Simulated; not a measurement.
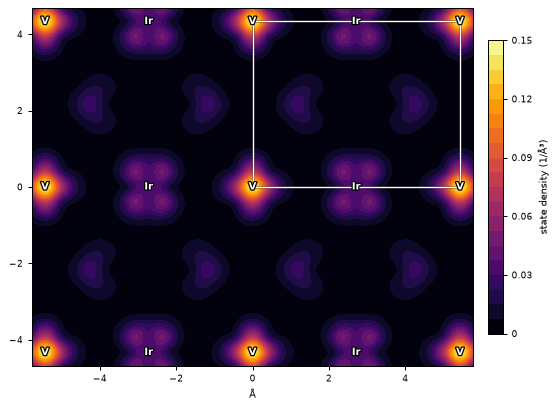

Figure 1: VIr3. Density of the Kohn–Sham states from −0.25 to +0.25 eV about the Fermi level (the states at the Fermi level), scaled to one electron a cell: a map on the (010) plane of the conventional cell.

Space group P6_3/mmc; the calculation finds a residual pressure of about −6 GPa at this fixed cell; computed without spin polarisation. Spin-orbit coupling, left out here, splits and shifts the levels of such heavy elements, by tenths of an eV up to several eV. The cell comes from a database of computed structures, not from a measurement.

The calculation used an electronic-structure code, DFT PBEsol, scalar-relativistic, plane waves, PAW.

Core electrons are frozen (PAW), so the fields are smoothed inside the atomic spheres.

```
V Ir
1.0
     5.43435    0.00000    0.00000
    -2.71717    4.70629    0.00000
     0.00000    0.00000    4.33422
V Ir
2 6
Direct
  0.33333 0.66667 0.75000
  0.66667 0.33333 0.25000
  0.16743 0.33485 0.25000
  0.66515 0.83257 0.25000
  0.16743 0.83257 0.25000
  0.83257 0.66515 0.75000
  0.33485 0.16743 0.75000
  0.83257 0.16743 0.75000
```

**What is the character of these states?**

Projected on a minimal set of atomic orbitals (Löwdin), they are Ir 5d (70 %) and V 3d (30 %).
In space (atomic cells sized by Bader volumes) the density divides as Ir about 80 % and V about 20 %.

Run times: of two timed runs behind this (inputs of 8 atoms), the shorter took 39 s of wall time and the longer 73 s, on 2 threads of Arm Neoverse N1. Launch command: `dft run input.yaml --threads 2 --pin off --max-ram 4096MiB --backend cpu --events-out ev --progress --plain --runs-dir out`. The hosts were shared, so the times are rough. The program was a development build.
